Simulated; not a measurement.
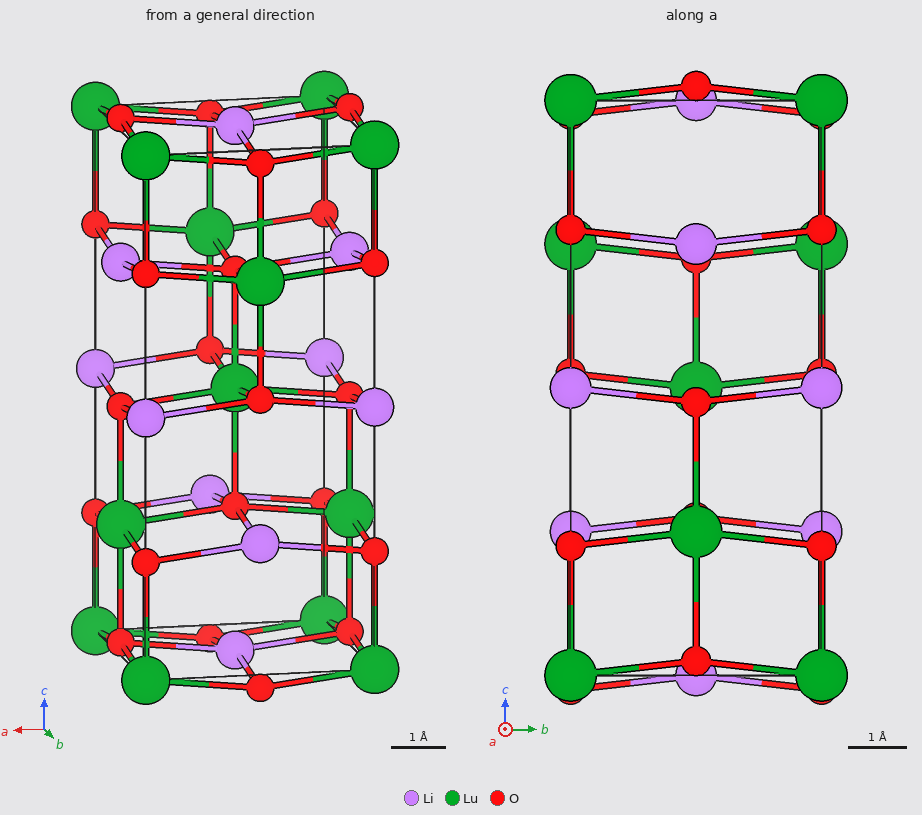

Drawn in the ball-and-stick manner and seen from a general direction and along the a axis. Atoms at the boundary of the conventional unit cell (the box) are drawn once for each face, edge or corner they touch.

What is the chemical formula?

Answer. LiLuO2. The cell holds 4 Li, 4 Lu, 8 O, counting shared atoms by their share.

Give the crystal system and centring.

Answer. Body-centred tetragonal.

Give the space group.

Answer. I4_1/amd (No. 141), with Li on 4b, Lu on 4a and O on 8e.

How many neighbours does Li have, and of what kind?

Answer. Each Li has four O in a distorted square planar arrangement at about 2.2 Å.

What surrounds each O atom?

Answer. Each O has three Lu and two Li in a distorted square pyramidal arrangement (about 2.2 Å to Lu, 2.2 Å to Li).

Describe the connectivity.

Answer. The bonds build a three-dimensional framework.

The model was built from a structure listed in the Materials Project. Earlier steps of the study, as a rule a relaxation of our own, may have changed the cell and positions, so they can lie some per cent off the listed ones. It was the input of a calculation with the program.

The PBE band structure behind this (8 atoms in its input) took 8.2 s on 4 threads of Arm Neoverse V2, with a peak memory of 0.61 GiB. Command: `dft run input.yaml --threads 4 --pin off --max-ram 5529MiB --backend cpu --events-out ev --progress --plain --runs-dir out`. The host was shared with other jobs. The program was a development build.
